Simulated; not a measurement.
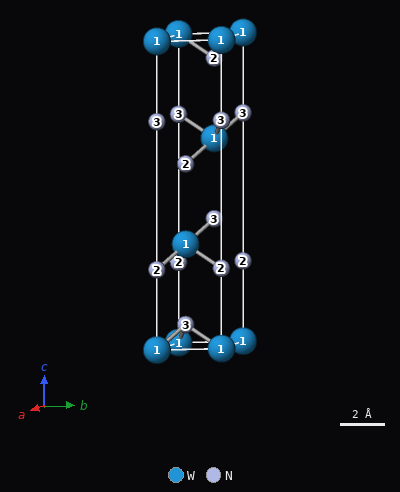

Figure 1. The structure as given in the input (ball-and-stick view of the cell 3 times as large as that of the calculation, set on its symmetry axes, seen slightly off an axis; atoms are numbered from 1 in the order of the input).

Band-structure calculation, with input and output: WN2

- system: WN2 (R-3m, 3 atoms in the cell)
- method: DFT PBE+D3(BJ), spin-orbit coupling, plane waves, PAW

The structure derives from an entry of the Crystallography Open Database. Figures and captions count atoms from 1; the log counts them from 0 in places.

### Log
```
basis.fft_grid_basis auto: the FFT boxes are laid along the combinations [[1, -1, 0], [0, 1, 0], [0, -1, 1]] of the cell's own vectors, 3.006, 5.050 and 3.006 Å long. The dense box has 24×36×24 points. Along the cell's own vectors, as sized, it would have 36×36×36, 2.25 times as many. Of the 12 symmetry operations that the crystal satisfies within crystal.symmetry.tolerance (time reversal apart; of a slab, those that keep its plane) the dense box along the cell's own vectors carries 12, and the one as laid loses 8 of those. basis.fft_grid_basis: typed keeps the cell's own vectors: state it where this run's energies or levels are differenced outside the engine with another run's, or held beside a run that keeps those vectors. Those combinations have planes normal to reciprocal vector 3, as the cell's own vectors have. Each planar average written beside output.write_density, output.write_potential has a row for each plane of the box: 24. The volumetric files lie along those combinations, not along the cell's own vectors: a cube or XSF file states them, and fields.json those of NumPy files.
Engine: dft, x86_64-unknown-linux-gnu
Pseudopotentials: kind: paw_fr
Pseudopotential: W, paw_fr, valence charge 14, recommended cutoff 420 eV (normal), W.paw#standard-fr
Pseudopotential: N, paw_fr, valence charge 5, recommended cutoff 420 eV (normal), N.paw#standard-fr
Functional definition: PBE
  parameter kappa = 0.804
  parameter beta = 0.06672455060314922
  exchange = pbe_x(kappa = kappa, mu = beta*pi^2/3)
  correlation = pbe_c(beta = beta)
non-collinear run that drives no moment, with spin-orbit: no starting moment large enough to seed its density (crystal.atoms[].spin), no starting occupations that ask for one, no magnetisation constraint and no magnetic field, so the semilocal B_xc is pinned to zero
Crystal: 3 atoms, lattice volume = 37.111 Å³
Basis set: ecut = 420 eV, 693 PW (Γ), FFT grids on a1−a2, a2, −a2+a3, exchange–correlation on 48×72×48 points (8 copies of the dense FFT grid, shifted against one another)
Bands: 32, of which v1, the nominal top of the filled ones, is band 24 counted from 1 (23 counted from 0)
Symmetry: 12 space group operations + 12 with time reversal
Magnetic group: BNS 166.98 (UNI 1328), of the structure as read, at distance tolerance 3.3e-5 Å
k-points: 189 of 1728
Projection manifold: j_resolved (fully-relativistic pseudo-atomic orbitals)
Non-local potential: W, projectors of the file, l = 0: 3, l = 1: 4, l = 2: 4, l = 3: 2
Non-local potential: N, projectors of the file, l = 0: 2, l = 1: 4, l = 2: 2
PAW form: soft (Blöchl's): semilocal exchange-correlation on the pseudo side does not see the compensation charge
PAW one-centre angular grid: W, 590 points (default); XC on 64 Gauss nodes
PAW one-centre angular grid: N, 110 points (default); XC on 64 Gauss nodes
Initial density: superposition of atomic densities (chi_scale 0.1, normalization cell, long waves kept (reshape's long-wave potential 0.02 eV rms))
Initial wavefunctions: pseudopotential atomic-orbital guess
Functional: x = pbe(κ = 0.804, μ = 0.2195149727645171), c = pbe(β = 0.06672455060314922)
SCF iter   1: F=—  HF=-11180.238794 eV  |F-HF|=—  |Δ(HF+E_count)|=         —  Δρ=1.60e-1  dr2=1.12e1  dr2_m=0.00e0 (ungated)  ethr=3.10e-3  |M|=0.00e0 ∫|m|=0.00e0 μB  |m|>n=0.0e0 m-floor=0.0e0 τ_xc=0.0e0  β_m=0.30  ⟨swp⟩=6.3  Hψ=15825  notcnv=0  defer=2
preconditioner: auto → none  [insulator: Δε(μ)=2.363 eV  Ē_g=10.984 eV  σ=0.010 eV  W_gap=1.00  n_scr=8 (ndim 8)  ℏωp=24.4 eV  f_vac=0.014  D(μ)=0.00/eV (n_scr^D=0)  ε∞_Penn≈5.9]
SCF iter   2: F=—  HF=-11178.130777 eV  |F-HF|=—  |Δ(HF+E_count)|=    2.11e0  Δρ=6.78e-2  dr2=2.18e0  dr2_m=0.00e0 (ungated)  ethr=3.10e-3  |M|=0.00e0 ∫|m|=0.00e0 μB  |m|>n=0.0e0 m-floor=0.0e0 τ_xc=0.0e0  β_m=0.27  ⟨swp⟩=4.3  Hψ=8366  notcnv=0  defer=378
SCF iter   3: F=—  HF=-11177.791703 eV  |F-HF|=—  |Δ(HF+E_count)|=   3.39e-1  Δρ=3.39e-2  dr2=2.88e-1  dr2_m=0.00e0 (ungated)  ethr=3.10e-3  |M|=0.00e0 ∫|m|=0.00e0 μB  |m|>n=0.0e0 m-floor=0.0e0 τ_xc=0.0e0  β_m=0.36  ⟨swp⟩=2.4  Hψ=5148  notcnv=0  defer=364
SCF iter   4: F=—  HF=-11177.755357 eV  |F-HF|=—  |Δ(HF+E_count)|=   3.63e-2  Δρ=1.47e-2  dr2=3.89e-2  dr2_m=0.00e0 (ungated)  ethr=1.20e-3  |M|=0.00e0 ∫|m|=0.00e0 μB  |m|>n=0.0e0 m-floor=0.0e0 τ_xc=0.0e0  β_m=0.47  ⟨swp⟩=2.0  Hψ=4785  notcnv=0  defer=364
SCF iter   5: F=—  HF=-11177.755995 eV  |F-HF|=—  |Δ(HF+E_count)|=   6.38e-4  Δρ=3.30e-3  dr2=2.30e-3  dr2_m=0.00e0 (ungated)  ethr=1.62e-4  |M|=0.00e0 ∫|m|=0.00e0 μB  |m|>n=0.0e0 m-floor=0.0e0 τ_xc=0.0e0  β_m=0.50  ⟨swp⟩=2.0  Hψ=4392  notcnv=0  defer=368
SCF iter   6: F=—  HF=-11177.756357 eV  |F-HF|=—  |Δ(HF+E_count)|=   3.61e-4  Δρ=5.45e-4  dr2=1.04e-4  dr2_m=0.00e0 (ungated)  ethr=9.58e-6  |M|=0.00e0 ∫|m|=0.00e0 μB  |m|>n=0.0e0 m-floor=0.0e0 τ_xc=0.0e0  β_m=0.75  ⟨swp⟩=2.5  Hψ=5120  notcnv=0  defer=372
SCF iter   7: F=—  HF=-11177.756375 eV  |F-HF|=—  |Δ(HF+E_count)|=   1.84e-5  Δρ=1.02e-4  dr2=3.02e-6  dr2_m=0.00e0 (ungated)  ethr=4.32e-7  |M|=0.00e0 ∫|m|=0.00e0 μB  |m|>n=0.0e0 m-floor=0.0e0 τ_xc=0.0e0  β_m=0.68  ⟨swp⟩=2.4  Hψ=5036  notcnv=0  defer=372
SCF iter   8: F=—  HF=-11177.756375 eV  |F-HF|=—  |Δ(HF+E_count)|=   3.03e-7  Δρ=3.77e-5  dr2=7.36e-7  dr2_m=0.00e0 (ungated)  ethr=1.26e-8  |M|=0.00e0 ∫|m|=0.00e0 μB  |m|>n=0.0e0 m-floor=0.0e0 τ_xc=0.0e0  β_m=0.84  ⟨swp⟩=2.3  Hψ=5269  notcnv=0  defer=372
SCF iter   9: F=-11177.756375 eV  HF=-11177.756375 eV  |F-HF|=1.70e-8  |Δ(HF+E_count)|=   1.75e-7  Δρ=6.40e-6  dr2=2.07e-8  dr2_m=0.00e0 (ungated)  ethr=4.17e-10  |M|=0.00e0 ∫|m|=0.00e0 μB  |m|>n=0.0e0 m-floor=0.0e0 τ_xc=0.0e0  ⟨swp⟩=15.7  Hψ=24792  notcnv=0
SCF 1 converged in 9 iterations: F = -11177.756375 eV  dr2 = 2.07e-8
  greatest PAW one-centre occupation: 1.000 electrons in one spin orbital (limit 2), on the W atom at site 0 (counted from 0), in its partial waves of l = 0
```

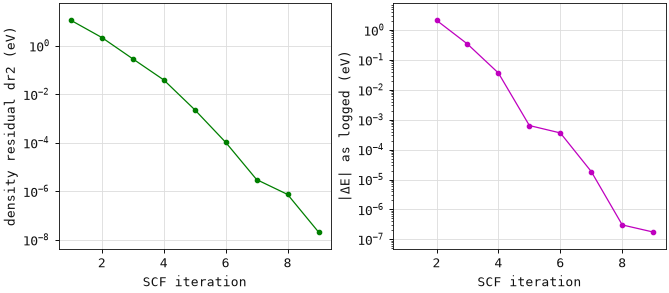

Figure 2. Convergence of the self-consistent field: density residual dr2 and size of the energy change against the SCF iteration. The residual falls at every step.

```
NSCF: frozen V_eff on 73 k-points
SCF converged after 9 iterations
Magnetization: |M| = 0.0000 μB,  M = (+0.0000, +0.0000, +0.0000) μB
Absolute magnetization: 0.0000 μB (∫|m|)
  site 0: m = (+0.0000, +0.0000, +0.0000) μB, |m| = 0.0000 μB  (R = 0.83 Å)
  site 1: m = (+0.0000, +0.0000, +0.0000) μB, |m| = 0.0000 μB  (R = 0.83 Å)
  site 2: m = (+0.0000, +0.0000, +0.0000) μB, |m| = 0.0000 μB  (R = 0.83 Å)
Free energy (F): -11177.756375 eV
Harris-Foulkes:  -11177.756375 eV  (|F-HF|=1.70e-8)
Internal energy: -11177.756375 eV  (E = F + TS)
E sigma→0 (E₀):  -11177.756375 eV
Fermi energy:    11.434774 eV
--- Per-component energies (eV) ---
  E_band       = -217.617616
  E_kinetic    = 707.604782
  E_local      = -1742.163744  (includes V_loc(G=0)·N_el)
  E_nonlocal   = 84.751143
  E_hartree    = 640.737903
  E_xc         = -385.564010
  E_vxc        = -389.569104  (∫ρ·V_xc dr)
  E_paw        = -8835.905199  (= ΣΔE_a)
  E_vpaw       = -159.712523  (= ΣTr[D̂ρ^β])
  E_aug_tail   = 0.000102  (compensation charges beyond the density's cutoff)
  E_ewald      = -1646.451725
  E_disp       = -0.765626  (pairwise vdW)
  E_smearing   = -0.000000  (= −TS)
  E_closure    = 0.000000  (closes the sum)
  Σ components = -11177.756375   (vs F -11177.756375, Δ=0.00e0)
--- Forces (eV/Å), atoms counted from 1 ---
  atom   1  W      0.00000000     0.00000000    -0.00000000
  atom   2  N      0.00000000    -0.00000000     0.01433475
  atom   3  N      0.00000000     0.00000000    -0.01433475
  max |Σ_I F_I| component: 9.25e-18 eV/Å
--- Stress (GPa, compression-positive) ---
       -0.340324       0.000000      -0.000000
        0.000000      -0.340324       0.000000
       -0.000000      -0.000000      -0.168353
  P = ⅓ Tr σ = -0.2830 GPa (-2.830 kbar)
--- Band table (eV; the first three rows and the last of 189) ---
  k-point 0: bands = ["-63.6863", "-63.6863", "-35.0097", "-35.0097", "-25.2564", "-25.2564", "-25.0686", "-25.0686", "-5.1124", "-5.1124", "-1.3445", "-1.3445", "4.9659", "4.9659", "5.3019", "5.3019", "5.5128", "5.5128", "11.0286", "11.0286", "11.0704", "11.0704", "11.1848", "11.1848", "11.4800", "11.4800", "11.5798", "11.5798", "14.7879", "14.7879", "18.9498", "18.9498"]
  k-point 1: bands = ["-63.6836", "-63.6836", "-35.0184", "-35.0184", "-25.2628", "-25.2628", "-25.1039", "-25.1039", "-4.9460", "-4.9460", "-1.4955", "-1.4955", "5.1049", "5.1049", "5.4004", "5.4004", "5.6202", "5.6202", "10.0969", "10.0969", "10.3962", "10.3962", "11.1450", "11.1450", "12.1966", "12.1966", "12.2984", "12.2984", "14.8143", "14.8143", "18.7813", "18.7813"]
  k-point 2: bands = ["-63.6763", "-63.6763", "-35.0424", "-35.0424", "-25.3011", "-25.3011", "-25.1771", "-25.1771", "-4.4883", "-4.4883", "-1.8619", "-1.8619", "5.3364", "5.3364", "5.7609", "5.7609", "5.9645", "5.9645", "8.7794", "8.7794", "9.6951", "9.6951", "11.2402", "11.2402", "12.6656", "12.6656", "13.1400", "13.1400", "14.8775", "14.8775", "18.1402", "18.1402"]
  k-point 188: bands = ["-63.6863", "-63.6863", "-35.0099", "-35.0099", "-25.2579", "-25.2579", "-25.0687", "-25.0687", "-4.9394", "-4.9394", "-1.7612", "-1.7612", "5.3251", "5.3251", "5.5279", "5.5279", "6.2133", "6.2133", "9.2476", "9.2476", "10.9370", "10.9370", "11.0937", "11.0937", "11.5069", "11.5069", "11.6090", "11.6090", "14.8452", "14.8452", "19.2804", "19.2804"]
--- Löwdin populations: 3 sites ---
  site symbol       q [e]
     0      W     12.5589
     1      N      5.6517
     2      N      5.6517
  spilling = 0.005738 (of n_electrons = 24.000000)
```

### File populations.tsv
```
# site	symbol	l	j	q
# orbitals = lowdin
# n_electrons = 24.000000
# spilling = 0.005738
0	W	0_5S	0.5	1.962034
0	W	0_6S	0.5	0.517707
0	W	1_5P	0.5	1.996147
0	W	1_5P	1.5	3.988139
0	W	2_5D	1.5	1.722773
0	W	2_5D	2.5	2.372081
1	N	0_2S	0.5	1.630474
1	N	1_2P	0.5	1.358485
1	N	1_2P	1.5	2.662747
2	N	0_2S	0.5	1.630474
2	N	1_2P	0.5	1.358485
2	N	1_2P	1.5	2.662747
```

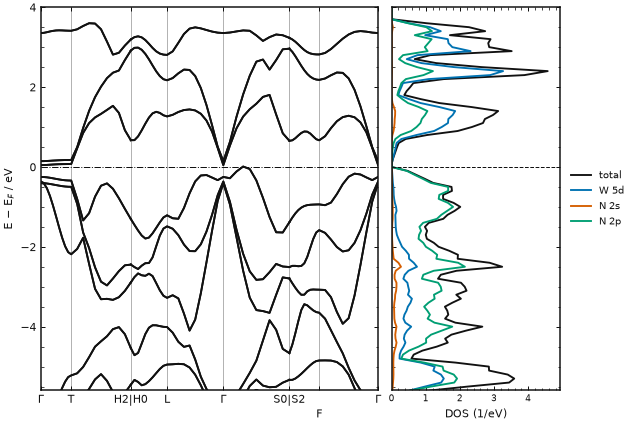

Figure 3. Band structure along Γ–T–H2|H0–L–Γ–S0|S2–F–Γ and density of states (projected on Löwdin-orthogonalised atomic shells), with energies from the Fermi level.

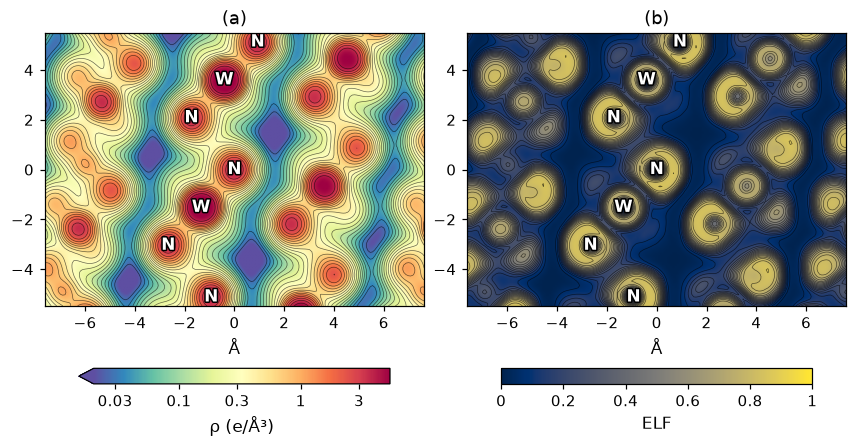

Figure 4. (a) valence charge density (pseudo); (b) ELF on the (111) plane of the conventional cell. W–N (2.02 Å): ρ at the midpoint is about 0.93 e/Å³; the ELF peaks at about 0.80 in the valence shell of N, 0.6 Å from its nucleus, and drops to about 0.25 between the two atoms. Away from the nuclei the density in this plane falls to 0.01 e/Å³ at its lowest. The strong features right at W lie inside the PAW spheres (semicore, d or f shells) and say nothing about bonding. The fields are those of the smooth PAW valence density.

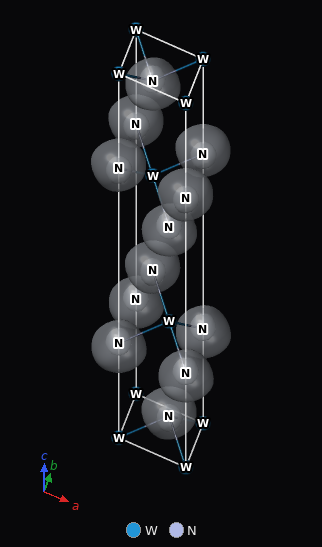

Figure 5. Isosurface of the electron localisation function at 0.7 (grey), seen at an oblique angle. Only the valence region is drawn (cores and ρ < 0.01 e/Å³ removed). Sticks mark near contacts. The outline is the cell set on symmetry axes. Values along some short contacts: W–N (2.02 Å): the ELF peaks at about 0.80 in the valence shell of N, 0.6 Å from its nucleus, and drops to about 0.25 between the two atoms.

This output came from the following input.

### Input
```yaml
crystal:
  lattice:
    - [1.5029559736, 0.8677320359, 4.7426404652]
    - [-1.5029559736, 0.8677320359, 4.7426404652]
    - [0.0, -1.7354640718, 4.7426404652]
  atoms:
    - { symbol: W, position: [0.0, 0.0, 0.0] }
    - { symbol: "N", position: [0.2601970752, 0.2601970752, 0.2601970752] }
    - { symbol: "N", position: [0.7398029248, 0.7398029248, 0.7398029248] }
basis:
  ecutwfc: 420
kpoints:
  mp_grid: { grid: [12, 12, 12] }
  band_path:
    path:
      - [[0.0, 0.0, 0.0], [0.5, 0.5, 0.5], [0.81101614, 0.18898386, 0.5]]
      - [[0.5, -0.18898386, 0.18898386], [0.5, 0.0, 0.0], [0.0, 0.0, 0.0], [0.34449193, -0.34449193, 0.0]]
      - [[0.65550807, 0.0, 0.34449193], [0.5, 0.0, 0.5], [0.0, 0.0, 0.0]]
    npoints: 10
hamiltonian:
  xc: pbe
  dispersion: d3bj
scf:
  occupations: { method: gaussian, width: 0.01 }
output:
  forces: true
  stress: true
  eigenvalues: true
  populations: true
  dos: { projected: true, de: 0.02 }
  bader: false
  write_density: true
  write_potential: true
  elf: true
  volumetric_format: npy
magnetization:
  noncollinear: true
  spin_orbit: true
```

Launched with:
```bash
dft run input.yaml --threads 1 --pin off --max-ram 2560MiB --backend cpu --events-out ev --progress --plain --runs-dir out
```

### Results in brief

| quantity | value |
| --- | --- |
| outcome | converged |
| space group (tolerance 0.01 Å) | R-3m (166) |
| electrons treated | 24 |
| free energy | −11177.7564 eV |
| Fermi energy | 11.435 eV |
| gap on the k-point mesh | 0.09 eV |
| gap on the band path | 0.03 eV |
| net moment of the cell | 0.00 μB |
| integrated absolute moment | 0.00 μB |
| pressure | −0.28 GPa |
| largest force (length of the vector) | 0.014 eV/Å |
| hardware | 1 thread of Intel Xeon @ 2.50GHz (Skylake/Cascade Lake), 189 GiB of memory available, shared host |
| wall time | 2.2 min |
| peak memory | 0.64 GiB |
